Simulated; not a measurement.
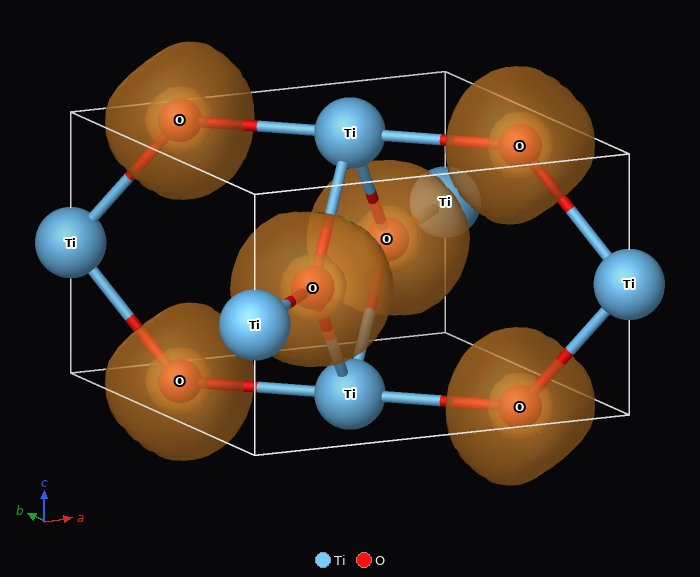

TiO₂. Isosurface of the ELF at 0.7 (orange), seen slightly off an axis. Only the valence region is drawn (cores and ρ < 0.01 e/Å³ removed). Sticks mark near contacts.

Space group P4₂/mnm; a cell that goes back to a database of computed crystals (as listed there, or changed since), not necessarily the ambient phase.

Method: Kohn-Sham DFT of a periodic cell, PBE with D3(BJ), built-in PAW.

In a PAW calculation such maps are meaningful between the atoms, not at the nuclei.

```xyz
6
Lattice="4.6077 0.0000 0.0000 0.0000 4.6077 0.0000 0.0000 0.0000 2.9544" Properties=species:S:1:pos:R:3 pbc="T T T"
Ti    0.0000    0.0000    1.4772
Ti    2.3039    2.3039    0.0000
O     1.4025    1.4025    1.4772
O     0.9014    3.7064    0.0000
O     3.7064    0.9014    0.0000
O     3.2052    3.2052    1.4772
```

Question: Identify the bonds, lone pairs and shells in this picture.

Answer: The ELF exceeds this value in four regions wrapped around O (the valence shell of each), counted in one cell of 6 atoms. Any copies at cell faces, edges or corners count once. Profiles from the grid: Ti–O (1.95 Å): the ELF peaks at about 0.80 in the valence shell of O, 0.6 Å from its nucleus, and is about 0.20 at the midpoint: no shared electron pair shows on this line.

Question: Does the calculation make it a metal, or give it a gap?

Answer: It is gapped, with a Kohn–Sham gap of 1.9 eV on the k-point mesh, an upper bound to the gap of this method.

The PBE+D3(BJ) cell relaxation behind this (6 atoms in its input) took 26 s of wall time on 2 threads of Intel Xeon at 2.5 GHz (Skylake/Cascade Lake), with a peak memory of 0.43 GiB. The command was `dft run input.yaml --threads 2 --pin off --max-ram 5632MiB --backend cpu --events-out ev --progress --plain --runs-dir out`. The host was shared, and the program was a development build.
